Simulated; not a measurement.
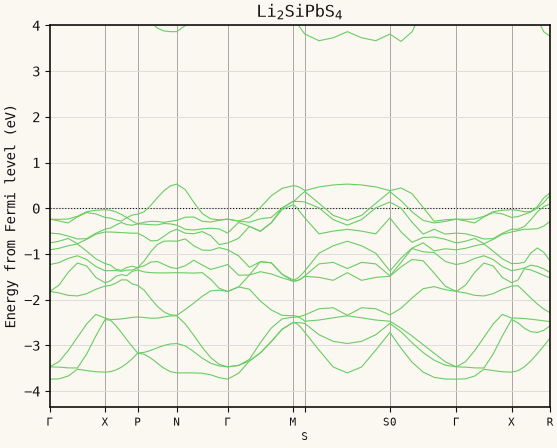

Write a caption that states what the plot shows.

Band structure of Li₂SiPbS₄, space group I-42m (No. 121), 8 atoms in the cell, cell charge +2 e. Method: DFT with r2SCAN, PAW plane waves, no spin polarisation, 7×7×7 k mesh, 500 eV cutoff, Fermi-Dirac smearing of 0.1 eV. Energies are counted from the Fermi level. The path runs straight from each named point to the next. The path has few k points, so lines between them are rough.

A metal: bands cross the Fermi level along this path. At S the nearest levels lie 0.21 eV below and 0.14 eV above the Fermi level.

The cell carries a charge of +2 e on a uniform background. Spin-orbit coupling is left out, which matters for Pb.

The run behind this (8 atoms in its input) needed 2.6 min of wall time on one thread (processor not recorded). The program was a development build.
